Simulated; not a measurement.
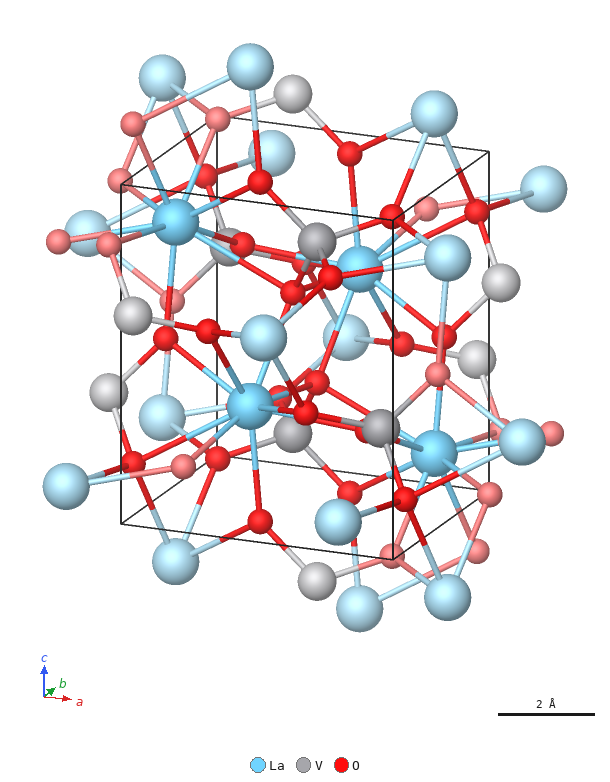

Figure 1. The input geometry (ball-and-stick view of the reduced cell, seen slightly off an axis; neighbours outside the cell are drawn fainter). An atom can appear more than once, as a periodic image.

Single-point calculation of LaVO₄

- system: LaVO₄ (P2₁/c, 24 atoms in the cell)
- method: DFT PBEsol, scalar-relativistic, plane waves, PAW, no spin polarisation

The structure derives from an entry of the Crystallography Open Database.

The input
```yaml
crystal:
  lattice:
    - [6.661156906, 0.0, 0.0134578719]
    - [0.0, 7.2452945193, 0.0]
    - [-4.8520339333, 0.0, 6.7632632307]
  atoms:
    - { symbol: La, position: [0.8248398597, 0.1563871791, 0.7218433797] }
    - { symbol: La, position: [0.1751601403, 0.6563871791, 0.7781566203] }
    - { symbol: La, position: [0.1751601403, 0.8436128209, 0.2781566203] }
    - { symbol: La, position: [0.8248398597, 0.3436128209, 0.2218433797] }
    - { symbol: V, position: [0.3136801327, 0.1652586136, 0.6989351763] }
    - { symbol: V, position: [0.6863198673, 0.6652586136, 0.8010648237] }
    - { symbol: V, position: [0.6863198673, 0.8347413864, 0.3010648237] }
    - { symbol: V, position: [0.3136801327, 0.3347413864, 0.1989351763] }
    - { symbol: O, position: [0.8195475019, 0.4976165027, 0.7449497312] }
    - { symbol: O, position: [0.1804524981, 0.9976165027, 0.7550502688] }
    - { symbol: O, position: [0.1804524981, 0.5023834973, 0.2550502688] }
    - { symbol: O, position: [0.8195475019, 0.0023834973, 0.2449497312] }
    - { symbol: O, position: [0.6112373466, 0.2786535802, 0.3821583301] }
    - { symbol: O, position: [0.3887626534, 0.7786535802, 0.1178416699] }
    - { symbol: O, position: [0.3887626534, 0.7213464198, 0.6178416699] }
    - { symbol: O, position: [0.6112373466, 0.2213464198, 0.8821583301] }
    - { symbol: O, position: [0.6561735864, 0.894601118, 0.4828088792] }
    - { symbol: O, position: [0.3438264136, 0.394601118, 0.0171911208] }
    - { symbol: O, position: [0.3438264136, 0.105398882, 0.5171911208] }
    - { symbol: O, position: [0.6561735864, 0.605398882, 0.9828088792] }
    - { symbol: O, position: [0.8908439402, 0.8447406998, 0.8865028815] }
    - { symbol: O, position: [0.1091560598, 0.3447406998, 0.6134971185] }
    - { symbol: O, position: [0.1091560598, 0.1552593002, 0.1134971185] }
    - { symbol: O, position: [0.8908439402, 0.6552593002, 0.3865028815] }
basis:
  ecutwfc: 420
kpoints:
  mp_grid: { grid: [4, 4, 4] }
hamiltonian:
  xc: pbesol
scf:
  occupations: { method: gaussian, width: 0.02 }
output:
  forces: false
  stress: false
  eigenvalues: true
  eigenstates:
    kpoints:
      - [0.5, 0.0, 0.0]
      - [0.521203121, 0.0, -0.015444504]
      - [0.478796879, 0.0, 0.015444504]
      - [0.5, 0.023062489, 0.0]
      - [0.5, -0.023062489, 0.0]
      - [0.500042838, 0.0, 0.021528135]
      - [0.499957162, 0.0, -0.021528135]
      - [0.514992871, 0.016307642, -0.010920913]
      - [0.485007129, -0.016307642, 0.010920913]
      - [0.515023161, 0.0, 0.004301777]
      - [0.484976839, 0.0, -0.004301777]
      - [0.500030291, 0.016307642, 0.015222691]
      - [0.499969709, -0.016307642, -0.015222691]
      - [0.51226636, 0.013315134, 0.003512386]
      - [0.48773364, -0.013315134, -0.003512386]
      - [0.416667, 0.375, 0.03125]
      - [0.437870121, 0.375, 0.015805496]
      - [0.395463879, 0.375, 0.046694504]
      - [0.416667, 0.398062489, 0.03125]
      - [0.416667, 0.351937511, 0.03125]
      - [0.416709838, 0.375, 0.052778135]
      - [0.416624162, 0.375, 0.009721865]
      - [0.431659871, 0.391307642, 0.020329087]
      - [0.401674129, 0.358692358, 0.042170913]
      - [0.431690161, 0.375, 0.035551777]
      - [0.401643839, 0.375, 0.026948223]
      - [0.416697291, 0.391307642, 0.046472691]
      - [0.416636709, 0.358692358, 0.016027309]
      - [0.42893336, 0.388315134, 0.034762386]
      - [0.40440064, 0.361684866, 0.027737614]
    e_range: [-5.033473, 5.033473]
checkpoint:
  read: start.run
  write: ck
  compress: false
  write_wavefunctions: false
  write_every: 100000
```

Run as:
```bash
dft run input.yaml --threads 8 --pin off --max-ram 22528MiB --backend cpu --events-out ev --progress --plain --runs-dir out
```

Output
```
Warning: checkpoint.read: basis.xc_grid differs: saved 2, current 1 (points along each axis for each point of the dense box; where the key is left out runs that use forces, runs that use the stress, dielectric runs by a finite field, finite-displacement phonons, runs of phonons.displacement_patterns under a GGA or a meta-GGA, phonons by method: dfpt, dielectric runs by the response, runs on support functions, runs on PAW files under a meta-GGA or a hybrid on one, runs at kind: all_electron or under a hybrid on a GGA, runs under a text's formulas of a gradient, and runs on PAW files that evaluate rPW86 or Becke's exchange or LYP's correlation can take a finer level, which can go by the root key accuracy; a number is taken as typed: the saved number, typed, holds this deck to the state's level, where the deck is accepted there); the SCF iterates at this deck's level from the saved density; a trajectory continued from that state goes on on another energy surface; basis.xc_grid: 2, typed and accepted, keeps it on the saved one
Engine: dft, x86_64-unknown-linux-gnu
Pseudopotentials: kind: paw
Pseudopotential: La, paw, valence charge 11, recommended cutoff 420 eV (normal), La.paw
Pseudopotential: V, paw, valence charge 13, recommended cutoff 420 eV (normal), V.paw
Pseudopotential: O, paw, valence charge 6, recommended cutoff 420 eV (normal), O.paw
Functional definition: PBEsol
  exchange = pbesol_x
  correlation = pbesol_c
Crystal: 24 atoms, lattice volume = 326.882 Å³
Basis set: ecut = 420 eV, 6395 PW (Γ)
Bands: 120, of which v1, the nominal top of the filled ones, is band 96 counted from 1 (95 counted from 0)
Symmetry: 4 space group operations
Space group: P21/c (ITA 14), of the structure as read, at distance tolerance 6.9e-5 Å
k-points: 30 of 64
Non-local potential: La, projectors of the file, l = 0: 3, l = 1: 2, l = 2: 2, l = 3: 3
Non-local potential: V, projectors of the file, l = 0: 3, l = 1: 2, l = 2: 3, l = 3: 1
Non-local potential: O, projectors of the file, l = 0: 2, l = 1: 2, l = 2: 1
PAW form: soft (Blöchl's): semilocal exchange-correlation on the pseudo side does not see the compensation charge
PAW frozen core: La, regenerated for the run's functional, and the local potential with it (the file was generated under x = pbe(κ = 0.804, μ = 0.2195149727645171), c = pbe(β = 0.06672455060314922))
PAW frozen core: V, regenerated for the run's functional, and the local potential with it (the file was generated under x = pbe(κ = 0.804, μ = 0.2195149727645171), c = pbe(β = 0.06672455060314922))
PAW frozen core: O, regenerated for the run's functional, and the local potential with it (the file was generated under x = pbe(κ = 0.804, μ = 0.2195149727645171), c = pbe(β = 0.06672455060314922))
PAW one-centre angular grid: La, 590 points (default); XC on 64 Gauss nodes
PAW one-centre angular grid: V, 590 points (default); XC on 64 Gauss nodes
PAW one-centre angular grid: O, 110 points (default); XC on 64 Gauss nodes
Initial density: read from a saved state, or passed on in memory by an earlier SCF of this step, an earlier step, the calling program or the single point that the run made first
Initial wavefunctions: pseudopotential atomic-orbital guess
Functional: x = pbesol(κ = 0.804, μ = 0.12345679012345678), c = pbesol(β = 0.046)
iter 1 solved again at ethr=1.43e-7 eV; its pass at ethr=3.10e-3 eV (dr2=2.74e-4 eV) is discarded
SCF iter   1: F=—  HF=-45192.452926 eV  |F-HF|=—  |Δ(HF+E_count)|=         —  Δρ=3.18e-6  dr2=4.16e-8  ethr=1.43e-7  ⟨swp⟩=5.8  Hψ=27613  notcnv=0
eigensolver tolerance schedule: the retry pair's looser diagonalisation over-reported the residual by 6598.92 of it (diagonalisation noise at 0.44 of the residual, at the tolerance the schedule requests for it); recorded, not acted on — ethr = c·dr2/N_el stays at c = 1.0e-1
preconditioner: auto → Resta (q_TF=auto, 2.497 Å⁻¹)  ε∞=6.0  [insulator: Δε(μ)=3.548 eV  Ē_g=11.314 eV  σ=0.020 eV  W_gap=1.00  n_scr=82 (ndim 8)  ℏωp=25.3 eV  f_vac=0.041  D(μ)=0.00/eV (n_scr^D=0)  ε∞_Penn≈6.0]
SCF iter   2: F=—  HF=-45192.452712 eV  |F-HF|=—  |Δ(HF+E_count)|=   2.14e-4  Δρ=2.04e-6  dr2=1.83e-8  ethr=2.17e-11  ⟨swp⟩=12.7  Hψ=14713  notcnv=0
SCF iter   3: F=-45192.452712 eV  HF=-45192.452712 eV  |F-HF|=4.25e-9  |Δ(HF+E_count)|=   1.21e-8  Δρ=1.42e-6  dr2=1.11e-8  ethr=9.54e-12  ⟨swp⟩=1.0  Hψ=8716  notcnv=0
SCF 1 converged in 3 iterations: F = -45192.452712 eV  dr2 = 1.11e-8
  greatest PAW one-centre occupation: 1.000 electrons in one spin orbital (limit 2), on the V atom at site 7 (counted from 0), in its partial waves of l = 0
NSCF: frozen V_eff on 30 k-points
SCF converged after 3 iterations
Free energy (F): -45192.452712 eV
Harris-Foulkes:  -45192.452712 eV  (|F-HF|=4.25e-9)
Internal energy: -45192.452712 eV  (E = F + TS)
E sigma→0 (E₀):  -45192.452712 eV
Fermi energy:    9.163973 eV
--- Per-component energies (eV) ---
  E_band       = -1238.245303
  E_kinetic    = 4905.597692
  E_local      = -13254.767863  (includes V_loc(G=0)·N_el)
  E_nonlocal   = 966.968610
  E_hartree    = 5246.658738
  E_xc         = -2236.814869
  E_vxc        = -2743.490568  (∫ρ·V_xc dr)
  E_paw        = -28087.935611  (= ΣΔE_a)
  E_vpaw       = -1605.910932  (= ΣTr[D̂ρ^β])
  E_aug_tail   = 0.040248  (compensation charges beyond the density's cutoff)
  E_ewald      = -12734.041020
  E_core_change = 1.841361  (= ΣΔE_core)
  E_smearing   = -0.000000  (= −TS)
  E_closure    = -0.000000  (closes the sum)
  Σ components = -45192.452712   (vs F -45192.452712, Δ=0.00e0)
--- Band table (eV; the first three rows and the last of 30) ---
  k-point 0: bands = ["-55.7537", "-55.7536", "-55.7535", "-55.7535", "-29.9379", "-29.9376", "-29.9368", "-29.9362", "-29.8332", "-29.8322", "-29.8309", "-29.8306", "-29.7900", "-29.7894", "-29.7878", "-29.7873", "-22.2470", "-22.2003", "-22.1903", "-22.1893", "-9.3896", "-9.3381", "-9.3322", "-9.2659", "-9.1739", "-8.9346", "-8.8141", "-8.8130", "-8.7179", "-8.6860", "-8.6752", "-8.5611", "-8.5046", "-8.4990", "-8.4912", "-8.4268", "-5.8994", "-5.8861", "-5.8783", "-5.6722", "-5.6035", "-5.5492", "-5.5262", "-5.2423", "-5.2271", "-5.2026", "-4.9039", "-4.8742", "3.5769", "3.6724", "3.7147", "3.7498", "3.8280", "3.9527", "4.0013", "4.1535", "4.1555", "4.1744", "4.3547", "4.3926", "4.4383", "4.4754", "4.6136", "4.7607", "4.8546", "4.8737", "4.9073", "4.9524", "4.9793", "5.0187", "5.1056", "5.1887", "5.2235", "5.3529", "5.4384", "5.7067", "5.7828", "5.7832", "5.8644", "6.1137", "6.2135", "6.2279", "6.2560", "6.3891", "6.4658", "6.4916", "6.5257", "6.6172", "6.7057", "6.8667", "6.9112", "6.9743", "7.0741", "7.0783", "7.1014", "7.2153", "10.9853", "11.0779", "11.1190", "11.1686", "11.1702", "11.1920", "11.2444", "11.2971", "11.9155", "11.9963", "12.0116", "12.1515", "12.3110", "12.4060", "12.4352", "12.4554", "12.4696", "12.5053", "12.5175", "12.5585", "12.5591", "12.5836", "12.5967", "12.6086"]
  k-point 1: bands = ["-55.7536", "-55.7536", "-55.7535", "-55.7535", "-29.9377", "-29.9374", "-29.9370", "-29.9364", "-29.8329", "-29.8320", "-29.8312", "-29.8309", "-29.7899", "-29.7895", "-29.7877", "-29.7873", "-22.2401", "-22.2070", "-22.1901", "-22.1894", "-9.4279", "-9.3983", "-9.3470", "-9.2878", "-9.0258", "-8.9120", "-8.8619", "-8.8552", "-8.8348", "-8.6829", "-8.6616", "-8.6189", "-8.5150", "-8.4643", "-8.3702", "-8.3151", "-5.9492", "-5.8843", "-5.7894", "-5.7598", "-5.5947", "-5.5033", "-5.4313", "-5.3639", "-5.3034", "-5.0887", "-4.9799", "-4.8690", "3.6516", "3.6869", "3.7211", "3.7232", "3.8867", "3.9587", "3.9809", "4.0622", "4.0627", "4.2152", "4.3359", "4.4035", "4.4593", "4.5532", "4.5705", "4.6533", "4.7177", "4.8166", "4.8791", "4.9276", "4.9794", "5.0285", "5.0858", "5.2127", "5.3260", "5.3899", "5.5210", "5.6875", "5.7910", "5.9043", "5.9391", "6.0298", "6.0545", "6.2485", "6.3290", "6.3843", "6.4218", "6.6182", "6.6605", "6.7018", "6.7270", "6.8000", "6.8800", "6.8896", "6.9667", "7.1047", "7.1891", "7.1987", "10.9388", "11.0995", "11.1153", "11.1327", "11.1740", "11.1876", "11.2483", "11.3399", "11.9374", "11.9474", "12.1676", "12.2066", "12.3362", "12.3710", "12.4092", "12.4347", "12.4403", "12.4687", "12.5606", "12.5619", "12.5634", "12.5833", "12.5965", "12.6239"]
  k-point 2: bands = ["-55.7536", "-55.7536", "-55.7535", "-55.7535", "-29.9374", "-29.9374", "-29.9369", "-29.9369", "-29.8320", "-29.8320", "-29.8315", "-29.8315", "-29.7897", "-29.7897", "-29.7875", "-29.7875", "-22.2234", "-22.2234", "-22.1897", "-22.1897", "-9.4296", "-9.4296", "-9.3549", "-9.3549", "-8.9272", "-8.9272", "-8.8863", "-8.8863", "-8.7831", "-8.7831", "-8.6393", "-8.6393", "-8.4693", "-8.4693", "-8.2792", "-8.2792", "-5.8834", "-5.8834", "-5.7832", "-5.7832", "-5.6152", "-5.6152", "-5.3624", "-5.3624", "-5.2032", "-5.2032", "-4.9350", "-4.9350", "3.6625", "3.6625", "3.8131", "3.8131", "3.8909", "3.8909", "3.9515", "3.9515", "4.2224", "4.2224", "4.3137", "4.3137", "4.4747", "4.4747", "4.5527", "4.5527", "4.7133", "4.7133", "4.8948", "4.8948", "4.9717", "4.9717", "5.1769", "5.1769", "5.4693", "5.4693", "5.6541", "5.6541", "5.8025", "5.8025", "5.9496", "5.9496", "6.1068", "6.1068", "6.4696", "6.4696", "6.5418", "6.5418", "6.7242", "6.7242", "6.7955", "6.7955", "6.8673", "6.8673", "6.9743", "6.9743", "7.2037", "7.2037", "10.9760", "10.9760", "11.1339", "11.1339", "11.1752", "11.1752", "11.3221", "11.3221", "11.9779", "11.9779", "12.2947", "12.2947", "12.3220", "12.3220", "12.3765", "12.3765", "12.4337", "12.4337", "12.5687", "12.5687", "12.5848", "12.5848", "12.6033", "12.6033"]
  k-point 29: bands = ["-55.7536", "-55.7536", "-55.7535", "-55.7535", "-29.9374", "-29.9374", "-29.9373", "-29.9373", "-29.8320", "-29.8320", "-29.8314", "-29.8314", "-29.7888", "-29.7888", "-29.7884", "-29.7884", "-22.2156", "-22.2156", "-22.1941", "-22.1941", "-9.5816", "-9.5816", "-9.4274", "-9.4274", "-9.1366", "-9.1366", "-8.7948", "-8.7948", "-8.6095", "-8.6095", "-8.4591", "-8.4591", "-8.3734", "-8.3734", "-8.3545", "-8.3545", "-5.9150", "-5.9150", "-5.7052", "-5.7052", "-5.6113", "-5.6113", "-5.3444", "-5.3444", "-5.1292", "-5.1292", "-5.0997", "-5.0997", "3.7440", "3.7440", "3.7784", "3.7784", "3.9785", "3.9785", "4.0278", "4.0278", "4.1871", "4.1871", "4.3220", "4.3220", "4.5247", "4.5247", "4.6113", "4.6113", "4.6524", "4.6524", "4.8895", "4.8895", "5.2023", "5.2023", "5.3404", "5.3404", "5.4241", "5.4241", "5.6244", "5.6244", "5.7534", "5.7534", "5.8905", "5.8905", "6.1466", "6.1466", "6.1885", "6.1885", "6.3413", "6.3413", "6.4924", "6.4924", "6.6248", "6.6248", "6.8160", "6.8160", "7.0137", "7.0137", "7.2354", "7.2354", "11.0965", "11.0965", "11.1498", "11.1498", "11.2956", "11.2956", "11.3594", "11.3594", "11.9216", "11.9216", "12.0638", "12.0638", "12.3097", "12.3097", "12.4029", "12.4029", "12.4493", "12.4493", "12.5798", "12.5798", "12.5909", "12.5909", "12.6302", "12.6302"]
```

Key numbers

- outcome: converged
- space group (tolerance 0.01 Å): P2₁/c (14)
- electrons treated: 192
- free energy: −45192.4527 eV
- Fermi energy: 9.164 eV
- gap on the k-point mesh: 3.55 eV
- hardware: 8 threads of Intel Xeon (Granite Rapids), 32 GiB of memory available, shared host
- wall time: 11 s (CPU time 81 s)
- peak memory: 2.3 GiB
